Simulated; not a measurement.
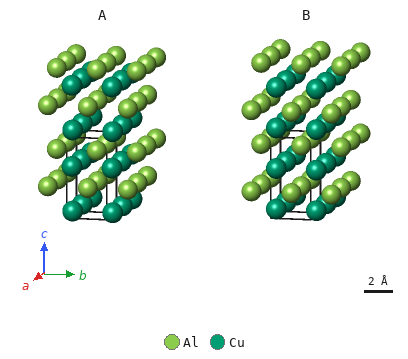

Two geometries of crystalline AlCu (set up in P1), drawn at one scale. One is the start of a relaxation, the other its converged end. The picture is a spheres-only view of the cell of the calculation, repeated 3 × 2 × 2 with one cell outlined, seen slightly off an axis.

Computed with DFT PBEsol, scalar-relativistic, plane waves, PAW. (plane-wave cutoff 420 eV; k-point mesh 12 × 12 × 6; occupations gaussian; smearing width 0.15 eV; no spin polarisation; atoms relaxed in a fixed cell; force threshold 0.01 eV/Å; at most 80 steps)

Which geometry has the lower energy?

Structure B is the relaxed one. Case: a zone-boundary wave of random shape, sigma 0.15 Å; relaxed back. The largest moves, 0.40 Å, are those of Al atoms. Largest moves by element: Al 0.40 Å, Cu 0.22 Å. The lattice vectors keep their values. Near-neighbour distances that change, for instance: Al–Al 2.351 → 2.956 Å, Al–Cu 2.934 → 2.559 Å, Cu–Cu 2.623 → 2.955 Å, Al–Cu 2.893 → 2.562 Å. The space group (tolerance 0.01 Å) goes from P1 (No. 1) to Pm-3m (No. 221). After 3 accepted moves (4 points after the start) the energy has fallen by 449 meV per atom. The largest force component goes from 4.9 to 0.0079 eV/Å. 1 step only repeated the SCF at the same geometry.

The PBEsol relaxation behind this (4 atoms in its input) took 3.3 min of wall time on one thread of AMD EPYC 7R43 (Zen 3), with a peak memory of 0.79 GiB. Command: `dft run input.yaml --threads 1 --pin off --max-ram 2560MiB --backend cpu --events-out ev --progress --plain --runs-dir out`. The host was shared, and the program was a development build.
